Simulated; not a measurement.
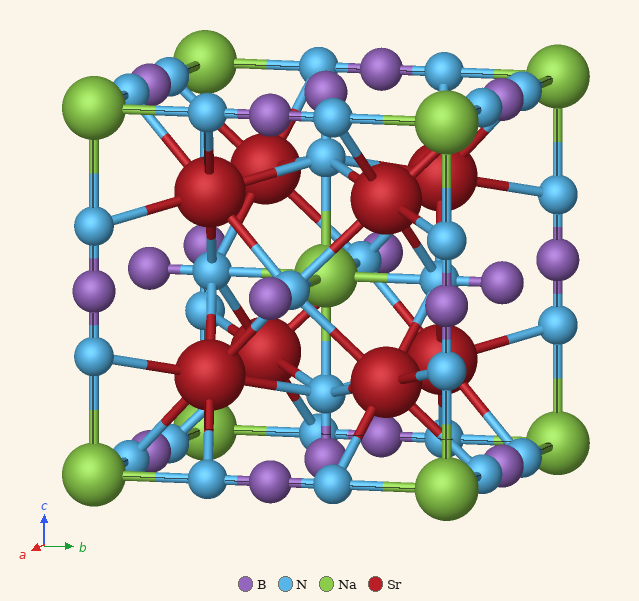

This ball-and-stick model is shown slightly off an axis. The conventional unit cell is drawn as a box. Cell: a = 7.54 Å, b = 7.54 Å, c = 7.54 Å, α = 90.00°, β = 90.00°, γ = 90.00°.

Its origin is a structure as deposited in the Crystallography Open Database, scaled to 98.9 % of the listed volume. This is the structure after a relaxation with the program, DFT, PAW plane waves, r2SCAN.

> Describe the arrangement of the atoms.

Formula: NaSr4B3N6. Its lattice is body-centred cubic, its space group Im-3m (No. 229). One cell contains 2 Na, 8 Sr, 6 B, 12 N, 28 atoms in all. The coordination shell of B holds two N in a linear arrangement at about 1.3 Å. The coordination shell of N holds four Sr, one B and one Na in a distorted octahedral arrangement (about 2.7 Å to Sr, 1.3 Å to B, 2.4 Å to Na). Na is linked to six N in an octahedral arrangement at about 2.4 Å. Sr sits among six N in a distorted octahedral arrangement at about 2.7 Å. With all bonds counted the structure is a three-dimensional framework. Leaving out the bonds to Na and Sr, what remains is separate BN2 groups.

Theory: DFT, PAW plane waves, r2SCAN. Numerical settings: plane-wave cutoff 500 eV, k-points about 0.20 Å⁻¹ apart, Fermi-Dirac smearing of 0.011 eV, no spin polarisation.

> What is the electronic character?

A semiconductor at this level, with a gap of 2.48 eV on the k-mesh.

> What are the atomic charges by Bader's partition?

Na +0.85 e; Sr +1.55 e; B +2.09 e; N -2.22 e.

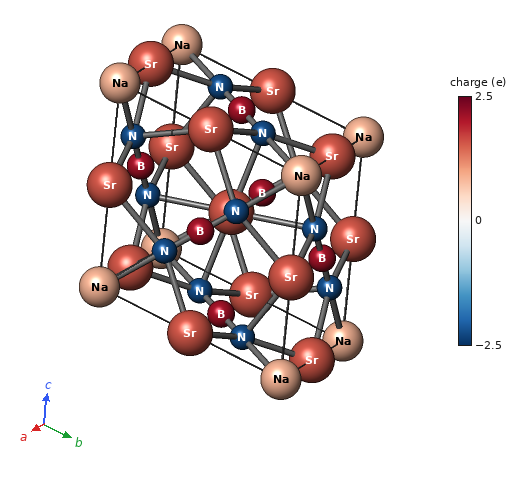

The atoms coloured by those charges. The run's cell of 14 atoms is drawn, so axes and origin can differ from the first picture.

> Does the calculation find this structure at rest?

Yes. All forces vanish to within 0.01 eV/Å. The pressure is 0.0 GPa, close to zero.

Timing: the run behind this (14 atoms in its input) took 1.7 min of wall time on 2 threads of Arm Neoverse V2, with a peak memory of 1.1 GiB. The command was `dft run input.yaml --threads 2 --pin off --max-ram 2560MiB --backend cpu --events-out ev --progress --plain --runs-dir out`. The host was shared, and the program was a development build.
